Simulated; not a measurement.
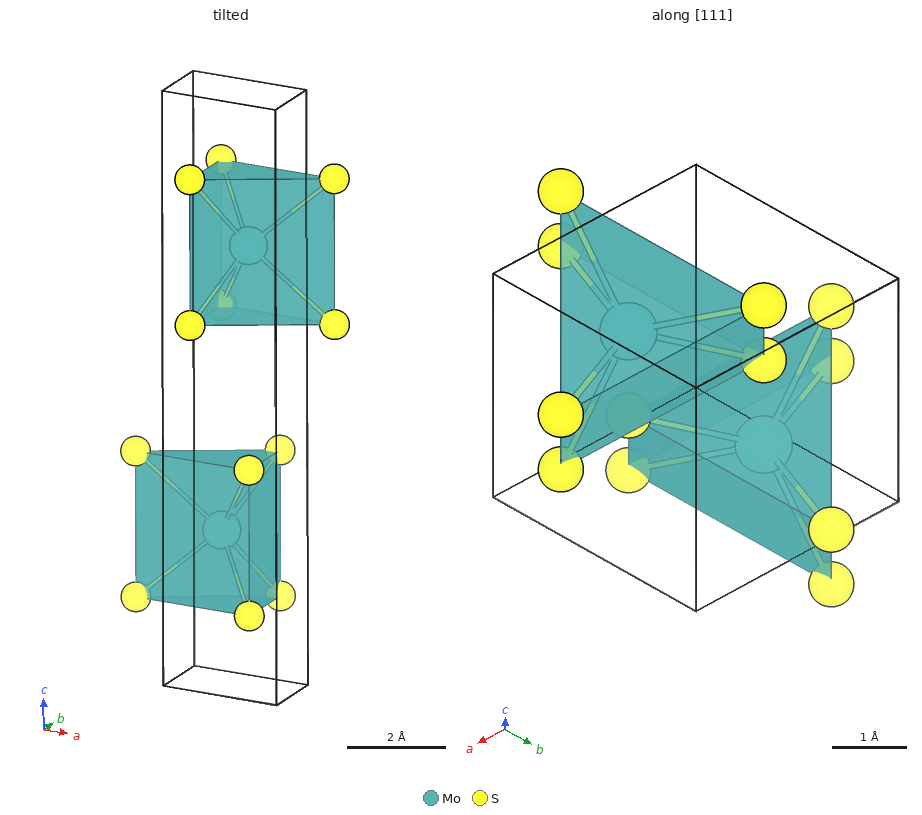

Polyhedral representation of a periodic structure, projected slightly off an axis and along [111]. Atoms at the boundary of the unit cell (the box) are drawn once for each face, edge or corner they touch. Some atoms of the next cells are drawn as well.

Describe the crystal.

- Chemical formula MoS2.
- Strictly the space group is P-1 (No. 2, within 0.01 Å). It is a distorted form of a primitive hexagonal structure, space group P6_3/mmc (No. 194) within 0.60 Å: 2H molybdenite (MoS₂) type.
- Atoms per cell: 6 (2 Mo, 4 S).
- The polyhedra are MoS6 trigonal prisms; they share edges.
- About every Mo there are six S in a trigonal prismatic arrangement at about 2.3 to 2.4 Å. S is coordinated by three Mo in a trigonal pyramidal arrangement at about 2.3 to 2.4 Å. Not all metal-metal contacts are counted.
- The bonds build MoS2 layers parallel to (001).

The structure was taken from a structure as deposited in the Crystallography Open Database. The cell was then strained or its atoms displaced on purpose. A calculation with the program used it as input.

At this level of theory the cell isn't at rest (force components up to 0.8 eV/Å), so its distances can differ from those at equilibrium, the more so the softer the solid.

Timing: the run behind this (6 atoms in its input) took 74 s of wall time on 2 threads of Intel Xeon Platinum 8259CL (Skylake/Cascade Lake), with a peak memory of 1.9 GiB. Launch command: `dft run input.yaml --threads 2 --pin off --max-ram 8192MiB --backend cpu --events-out ev --progress --plain --runs-dir out`. The host was shared, and the program was a development build.
